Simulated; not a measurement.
**Run report: Na8Li8S7 (charge +2), nudged elastic band (part 1 of 3)**

- system: Na8Li8S7 (defect cell, 23 atoms in the cell, total charge +2)
- method: DFT PBEsol, scalar-relativistic, plane waves, PAW, no spin polarisation

The structure derives from a Materials Project entry. It belongs to a series of runs on one base structure; here: band between the two ends.

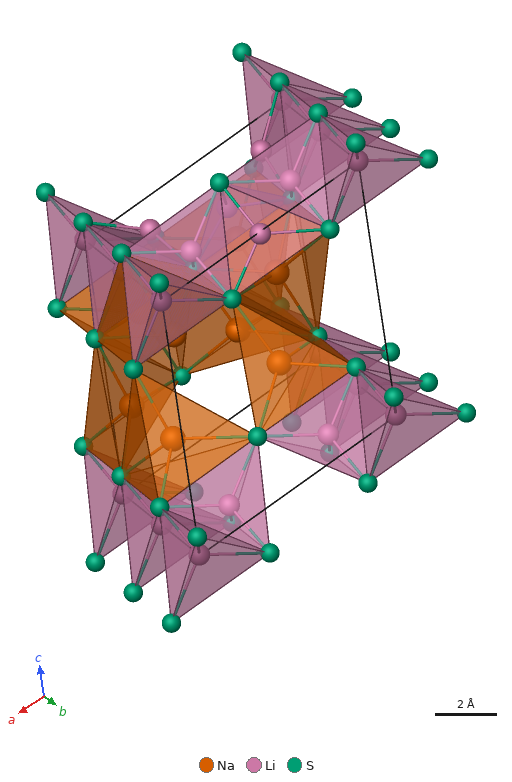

The input geometry (polyhedral view of the cell of the calculation, seen at an oblique angle; polyhedra are completed across the faces of the cell).

### The input
```yaml
crystal:
  lattice:
    - [0.0, 7.985196671, 0.0]
    - [-7.985196671, 0.0, 0.0]
    - [3.9925983355, -3.9925983355, 6.4813287031]
  atoms:
    - { symbol: Na, position: [0.3182405309, 0.5682405309, 0.6364810618] }
    - { symbol: Na, position: [0.8435019634, 0.5935019634, 0.6870039269] }
    - { symbol: Na, position: [0.327494676, 0.077494676, 0.654989352] }
    - { symbol: Na, position: [0.8182405309, 0.0682405309, 0.6364810618] }
    - { symbol: Na, position: [0.4100878693, 0.1600878693, 0.3620555814] }
    - { symbol: Na, position: [0.9519677121, 0.1600878693, 0.3620555814] }
    - { symbol: Na, position: [0.4100878693, 0.7019677121, 0.3620555814] }
    - { symbol: Na, position: [0.9519677121, 0.7019677121, 0.3620555814] }
    - { symbol: Li, position: [0.203783533, 0.2365097434, -0.0269805132] }
    - { symbol: Li, position: [0.7692359537, 0.2365097434, -0.0269805132] }
    - { symbol: Li, position: [0.2497373576, 0.7521863202, 0.0043726404] }
    - { symbol: Li, position: [0.7546352828, 0.7521863202, 0.0043726404] }
    - { symbol: Li, position: [0.0021863202, -0.0002626424, 0.0043726404] }
    - { symbol: Li, position: [0.4865097434, -0.046216467, -0.0269805132] }
    - { symbol: Li, position: [0.0021863202, 0.5046352828, 0.0043726404] }
    - { symbol: Li, position: [0.4865097434, 0.5192359537, -0.0269805132] }
    - { symbol: S, position: [0.1099717106, 0.3599717106, 0.2199434211] }
    - { symbol: S, position: [0.6099717106, 0.8599717106, 0.2199434211] }
    - { symbol: S, position: [0.1079179174, 0.8579179174, 0.2158358348] }
    - { symbol: S, position: [0.6437140494, 0.8950715587, 0.7887856081] }
    - { symbol: S, position: [0.1450715587, 0.8950715587, 0.7887856081] }
    - { symbol: S, position: [0.6437140494, 0.3937140494, 0.7887856081] }
    - { symbol: S, position: [0.1450715587, 0.3937140494, 0.7887856081] }
total_charge: 2
basis:
  ecutwfc: 420
kpoints:
  mp_grid: { grid: [4, 4, 4] }
hamiltonian:
  xc: pbesol
scf:
  occupations: { method: gaussian, width: 0.05 }
output:
  forces: true
neb:
  images: 5
  f_tol: 0.05
  max_iterations: 60
  order_check: false
  final_atoms:
    - { symbol: Na, position: [0.2980322566, 0.5480322566, 0.6379444097] }
    - { symbol: Na, position: [0.8399121531, 0.5480322566, 0.6379444097] }
    - { symbol: Na, position: [0.2980322566, 0.0899121531, 0.6379444097] }
    - { symbol: Na, position: [0.8399121531, 0.0899121531, 0.6379444097] }
    - { symbol: Na, position: [0.4317594677, 0.1817594677, 0.3635189354] }
    - { symbol: Na, position: [0.9225053442, 0.1725053442, 0.3450106883] }
    - { symbol: Na, position: [0.4064979789, 0.6564979789, 0.3129959579] }
    - { symbol: Na, position: [0.9317594677, 0.6817594677, 0.3635189354] }
    - { symbol: Li, position: [0.2478136821, 0.2502626264, -0.0043726358] }
    - { symbol: Li, position: [0.7634902627, 0.2962164746, 0.0269805254] }
    - { symbol: Li, position: [0.2478136821, 0.7453647378, -0.0043726358] }
    - { symbol: Li, position: [0.7634902627, 0.7307640508, 0.0269805254] }
    - { symbol: Li, position: [0.0462164746, 0.0134902627, 0.0269805254] }
    - { symbol: Li, position: [0.4807640508, 0.0134902627, 0.0269805254] }
    - { symbol: Li, position: [0.0002626264, 0.4978136821, -0.0043726358] }
    - { symbol: Li, position: [0.4953647378, 0.4978136821, -0.0043726358] }
    - { symbol: S, position: [0.1049284483, 0.3549284483, 0.2112143982] }
    - { symbol: S, position: [0.6062859499, 0.8562859499, 0.2112143982] }
    - { symbol: S, position: [0.1049284483, 0.8562859499, 0.2112143982] }
    - { symbol: S, position: [0.6062859499, 1.3549284483, 1.2112143982] }
    - { symbol: S, position: [0.1400282827, 0.8900282827, 0.7800565655] }
    - { symbol: S, position: [0.6400282827, 0.3900282827, 0.7800565655] }
    - { symbol: S, position: [0.1420821076, 0.3920821076, 0.7841642152] }
```

Hardware: 4 threads of Intel Xeon @ 2.50GHz (Skylake/Cascade Lake), 16 GiB of memory available, shared host.

Run as:
```bash
dft run input.yaml --threads 4 --pin off --max-ram 9216MiB --backend cpu --events-out ev --progress --plain --runs-dir out
```

### Output
```
Warning: neb: disabling space-group detection — the band's intermediate images generally break the endpoint symmetry, so no spatial operation reduces the k-mesh or symmetrises the density, except that a semilocal band can use its path's symmetry ahead of convergence; time reversal is kept, so that k and −k are solved as one point where they differ and the mesh holds both, and exact exchange and, on two spinor components, a DFT+U term hold to it where the run has them: on two components no moment then forms, and a state that bears one, which a typed moment (crystal.atoms[].spin; refused beside efield: under a hybrid functional) reaches, can lie lower, under hf by electronvolts; crystal.symmetry.detect: false (a key that needs symmetry detection or time reversal refuses this as the deck is read) with time_reversal: false beside it drops time reversal too
Engine: dft, x86_64-unknown-linux-gnu
Pseudopotentials: kind: paw
Pseudopotential: Na, paw, valence charge 9, recommended cutoff 420 eV (normal), Na.paw
Pseudopotential: Li, paw, valence charge 3, recommended cutoff 420 eV (normal), Li.paw
Pseudopotential: S, paw, valence charge 6, recommended cutoff 420 eV (normal), S.paw
Functional definition: PBEsol
  exchange = pbesol_x
  correlation = pbesol_c
parallel-image band execution: 2 concurrent image workers
NEB image 0
Crystal: 23 atoms, lattice volume = 413.271 Å³
Basis set: ecut = 420 eV, 8129 PW (Γ), exchange–correlation on 108×108×120 points (8 copies of the dense FFT grid, shifted against one another)
Bands: 91, of which v1, the nominal top of the filled ones, is band 68 counted from 1 (67 counted from 0)
Symmetry: 1 space group operations
k-points: 36 of 64 (time reversal used)
Non-local potential: Na, projectors of the file, l = 0: 3, l = 1: 2, l = 2: 1
Non-local potential: Li, projectors of the file, l = 0: 3, l = 1: 2, l = 2: 1
Non-local potential: S, projectors of the file, l = 0: 2, l = 1: 2, l = 2: 2
PAW form: soft (Blöchl's): semilocal exchange-correlation on the pseudo side does not see the compensation charge
PAW frozen core: Na, regenerated for the run's functional, and the local potential with it (the file was generated under x = pbe(κ = 0.804, μ = 0.2195149727645171), c = pbe(β = 0.06672455060314922))
PAW frozen core: S, regenerated for the run's functional, and the local potential with it (the file was generated under x = pbe(κ = 0.804, μ = 0.2195149727645171), c = pbe(β = 0.06672455060314922))
PAW one-centre angular grid: Na, 110 points (default); XC on 64 Gauss nodes
PAW one-centre angular grid: Li, 110 points (default); XC on 64 Gauss nodes
PAW one-centre angular grid: S, 110 points (default); XC on 64 Gauss nodes
Initial density: superposition of atomic densities (neutral atoms scaled as one to the charged cell's electrons: chi_scale 0, normalization atom), corrected by the library's trained network
Initial wavefunctions: pseudopotential atomic-orbital guess
Functional: x = pbesol(κ = 0.804, μ = 0.12345679012345678), c = pbesol(β = 0.046)
SCF iter   1: F=—  HF=-19661.268468 eV  |F-HF|=—  |Δ(HF+E_count)|=         —  Δρ=2.51e-2  dr2=3.13e0  ethr=1.77e-3  ⟨swp⟩=6.4  Hψ=13010  notcnv=0  defer=358
preconditioner: auto → Resta (q_TF=auto, 2.267 Å⁻¹)  ε∞=3.1  [insulator: Δε(μ)=2.191 eV  Ē_g=9.518 eV  σ=0.050 eV  W_gap=1.00  n_scr=72 (ndim 8)  ℏωp=13.7 eV  f_vac=0.000  D(μ)=0.00/eV (n_scr^D=0)  ε∞_Penn≈3.1]
SCF iter   2: F=—  HF=-19660.147221 eV  |F-HF|=—  |Δ(HF+E_count)|=    1.12e0  Δρ=9.37e-3  dr2=9.72e-1  ethr=1.77e-3  ⟨swp⟩=2.0  Hψ=5919  notcnv=0  defer=563
SCF iter   3: F=—  HF=-19659.770484 eV  |F-HF|=—  |Δ(HF+E_count)|=   3.77e-1  Δρ=2.66e-3  dr2=1.32e-1  ethr=7.14e-4  ⟨swp⟩=3.2  Hψ=3939  notcnv=0  defer=563
SCF iter   4: F=—  HF=-19659.741240 eV  |F-HF|=—  |Δ(HF+E_count)|=   2.92e-2  Δρ=7.93e-4  dr2=7.62e-3  ethr=9.72e-5  ⟨swp⟩=2.5  Hψ=4880  notcnv=0  defer=563
SCF iter   5: F=—  HF=-19659.746218 eV  |F-HF|=—  |Δ(HF+E_count)|=   4.98e-3  Δρ=2.40e-4  dr2=3.96e-4  ethr=5.60e-6  ⟨swp⟩=2.3  Hψ=5199  notcnv=0  defer=565
SCF iter   6: F=—  HF=-19659.746716 eV  |F-HF|=—  |Δ(HF+E_count)|=   4.98e-4  Δρ=9.38e-5  dr2=5.46e-5  ethr=2.91e-7  ⟨swp⟩=2.0  Hψ=5185  notcnv=0  defer=565
SCF iter   7: F=—  HF=-19659.747001 eV  |F-HF|=—  |Δ(HF+E_count)|=   2.85e-4  Δρ=2.30e-5  dr2=2.52e-6  ethr=4.01e-8  ⟨swp⟩=2.0  Hψ=5615  notcnv=0  defer=565
SCF iter   8: F=—  HF=-19659.747009 eV  |F-HF|=—  |Δ(HF+E_count)|=   7.52e-6  Δρ=7.73e-6  dr2=3.36e-7  ethr=1.85e-9  ⟨swp⟩=2.0  Hψ=5150  notcnv=0  defer=565
SCF iter   9: F=-19659.747010 eV  HF=-19659.747010 eV  |F-HF|=5.40e-8  |Δ(HF+E_count)|=   1.00e-6  Δρ=2.67e-6  dr2=3.40e-8  ethr=7.35e-11  ⟨swp⟩=4.1  Hψ=9237  notcnv=0
SCF 1 converged in 9 iterations: F = -19659.747010 eV  dr2 = 3.40e-8
  greatest PAW one-centre occupation: 1.000 electrons in one spin orbital (limit 2), on the Li atom at site 9 (counted from 0), in its partial waves of l = 0
NSCF: frozen V_eff on 36 k-points
NEB image 6
SCF iter   1: F=—  HF=-19661.268087 eV  |F-HF|=—  |Δ(HF+E_count)|=         —  Δρ=2.51e-2  dr2=3.13e0  ethr=1.77e-3  ⟨swp⟩=6.4  Hψ=13016  notcnv=0  defer=355
SCF iter   2: F=—  HF=-19660.147260 eV  |F-HF|=—  |Δ(HF+E_count)|=    1.12e0  Δρ=9.38e-3  dr2=9.72e-1  ethr=1.77e-3  ⟨swp⟩=2.0  Hψ=5917  notcnv=0  defer=563
SCF iter   3: F=—  HF=-19659.770403 eV  |F-HF|=—  |Δ(HF+E_count)|=   3.77e-1  Δρ=2.65e-3  dr2=1.32e-1  ethr=7.15e-4  ⟨swp⟩=3.2  Hψ=3948  notcnv=0  defer=563
SCF iter   4: F=—  HF=-19659.741246 eV  |F-HF|=—  |Δ(HF+E_count)|=   2.92e-2  Δρ=7.91e-4  dr2=7.59e-3  ethr=9.69e-5  ⟨swp⟩=2.5  Hψ=4878  notcnv=0  defer=563
SCF iter   5: F=—  HF=-19659.746216 eV  |F-HF|=—  |Δ(HF+E_count)|=   4.97e-3  Δρ=2.42e-4  dr2=3.94e-4  ethr=5.58e-6  ⟨swp⟩=2.2  Hψ=5197  notcnv=0  defer=565
SCF iter   6: F=—  HF=-19659.746713 eV  |F-HF|=—  |Δ(HF+E_count)|=   4.97e-4  Δρ=9.42e-5  dr2=5.44e-5  ethr=2.90e-7  ⟨swp⟩=2.0  Hψ=5185  notcnv=0  defer=565
SCF iter   7: F=—  HF=-19659.747001 eV  |F-HF|=—  |Δ(HF+E_count)|=   2.88e-4  Δρ=2.31e-5  dr2=2.51e-6  ethr=4.00e-8  ⟨swp⟩=2.0  Hψ=5614  notcnv=0  defer=565
SCF iter   8: F=—  HF=-19659.747009 eV  |F-HF|=—  |Δ(HF+E_count)|=   7.56e-6  Δρ=7.69e-6  dr2=3.25e-7  ethr=1.85e-9  ⟨swp⟩=2.0  Hψ=5150  notcnv=0  defer=565
SCF iter   9: F=-19659.747010 eV  HF=-19659.747010 eV  |F-HF|=5.26e-8  |Δ(HF+E_count)|=   1.00e-6  Δρ=2.69e-6  dr2=3.33e-8  ethr=7.35e-11  ⟨swp⟩=4.1  Hψ=9169  notcnv=0
SCF 2 converged in 9 iterations: F = -19659.747010 eV  dr2 = 3.33e-8
[... from here on the iterations of each SCF are left out, up to the last one ...]
NSCF: frozen V_eff on 36 k-points
NEB end point (image 0): max|allowed force component| = 1.428e-2 eV/Å (the criterion of neb.relax_end_points is 1.000e-2)
NEB end point (image 6): max|allowed force component| = 1.428e-2 eV/Å (the criterion of neb.relax_end_points is 1.000e-2)
NEB image 1
preconditioner: auto → Resta (q_TF=auto, 2.267 Å⁻¹)  ε∞=3.1  [insulator: Δε(μ)=2.093 eV  Ē_g=9.479 eV  σ=0.050 eV  W_gap=1.00  n_scr=72 (ndim 8)  ℏωp=13.7 eV  f_vac=0.000  D(μ)=0.00/eV (n_scr^D=0)  ε∞_Penn≈3.1]
SCF 3 converged in 9 iterations: F = -19658.711003 eV  dr2 = 3.73e-8
NEB image 2
preconditioner: auto → Resta (q_TF=auto, 2.267 Å⁻¹)  ε∞=3.1  [insulator: Δε(μ)=1.712 eV  Ē_g=9.409 eV  σ=0.050 eV  W_gap=1.00  n_scr=72 (ndim 8)  ℏωp=13.7 eV  f_vac=0.000  D(μ)=0.00/eV (n_scr^D=0)  ε∞_Penn≈3.1]
SCF 4 converged in 9 iterations: F = -19655.644656 eV  dr2 = 5.46e-8
NEB image 3
preconditioner: auto → Resta (q_TF=auto, 2.267 Å⁻¹)  ε∞=3.1  [insulator: Δε(μ)=1.432 eV  Ē_g=9.359 eV  σ=0.050 eV  W_gap=1.00  n_scr=72 (ndim 8)  ℏωp=13.7 eV  f_vac=0.000  D(μ)=0.00/eV (n_scr^D=0)  ε∞_Penn≈3.1]
SCF 5 converged in 9 iterations: F = -19653.383503 eV  dr2 = 3.38e-8
NEB image 4
SCF 6 converged in 9 iterations: F = -19655.644657 eV  dr2 = 5.50e-8
NEB image 5
SCF 7 converged in 9 iterations: F = -19658.711004 eV  dr2 = 4.45e-8
NEB iter   1: max|band force component| = 8.066e0 eV/Å  barrier→ = 6.3635 eV  barrier← = 6.3635 eV  Δτ_max = 0.1978 Å  (63 SCF iters)
NEB image 1
Initial density: handed on by an earlier stage of this run
Initial wavefunctions: those handed on with the density
preconditioner: auto → Resta (q_TF=auto, 2.267 Å⁻¹)  ε∞=3.1  [insulator: Δε(μ)=1.773 eV  Ē_g=9.499 eV  σ=0.050 eV  W_gap=1.00  n_scr=72 (ndim 8)  ℏωp=13.7 eV  f_vac=0.089  D(μ)=0.00/eV (n_scr^D=0)  ε∞_Penn≈3.1]
SCF 8 converged in 8 iterations: F = -19659.212797 eV  dr2 = 3.47e-8
NEB image 2
preconditioner: auto → Resta (q_TF=auto, 2.267 Å⁻¹)  ε∞=3.1  [insulator: Δε(μ)=1.866 eV  Ē_g=9.456 eV  σ=0.050 eV  W_gap=1.00  n_scr=72 (ndim 8)  ℏωp=13.7 eV  f_vac=0.091  D(μ)=0.00/eV (n_scr^D=0)  ε∞_Penn≈3.1]
SCF 9 converged in 8 iterations: F = -19657.507517 eV  dr2 = 3.26e-8
NEB image 3
preconditioner: auto → Resta (q_TF=auto, 2.267 Å⁻¹)  ε∞=3.1  [insulator: Δε(μ)=1.850 eV  Ē_g=9.417 eV  σ=0.050 eV  W_gap=1.00  n_scr=72 (ndim 8)  ℏωp=13.7 eV  f_vac=0.093  D(μ)=0.00/eV (n_scr^D=0)  ε∞_Penn≈3.1]
SCF 10 converged in 8 iterations: F = -19656.254834 eV  dr2 = 1.92e-8
NEB image 4
SCF 11 converged in 8 iterations: F = -19657.507517 eV  dr2 = 3.28e-8
NEB image 5
SCF 12 converged in 8 iterations: F = -19659.212798 eV  dr2 = 3.48e-8
NEB iter   2: max|band force component| = 4.595e0 eV/Å  barrier→ = 3.4922 eV  barrier← = 3.4922 eV  Δτ_max = 0.1709 Å  (40 SCF iters)
[... from here on the SCF iterations and repeated set-up lines of each step are left out, up to the last step ...]
NEB image 1
SCF 13 converged in 7 iterations: F = -19659.414730 eV  dr2 = 3.67e-8
NEB image 2
SCF 14 converged in 8 iterations: F = -19658.495507 eV  dr2 = 1.53e-8
NEB image 3
SCF 15 converged in 7 iterations: F = -19657.782839 eV  dr2 = 8.49e-8
NEB image 4
SCF 16 converged in 8 iterations: F = -19658.495508 eV  dr2 = 1.53e-8
NEB image 5
SCF 17 converged in 7 iterations: F = -19659.414730 eV  dr2 = 3.62e-8
NEB iter   3: max|band force component| = 1.827e0 eV/Å  barrier→ = 1.9642 eV  barrier← = 1.9642 eV  Δτ_max = 0.1444 Å  (37 SCF iters)
NEB image 1
SCF 18 converged in 7 iterations: F = -19659.451693 eV  dr2 = 3.37e-8
NEB image 2
SCF 19 converged in 7 iterations: F = -19658.725385 eV  dr2 = 9.69e-8
```

Timing: the PBEsol path search behind this (23 atoms in its input) took 14 min (wall time) on 4 threads of Intel Xeon Platinum 8175M (Skylake/Cascade Lake). The machine was shared, and the program was a development build.
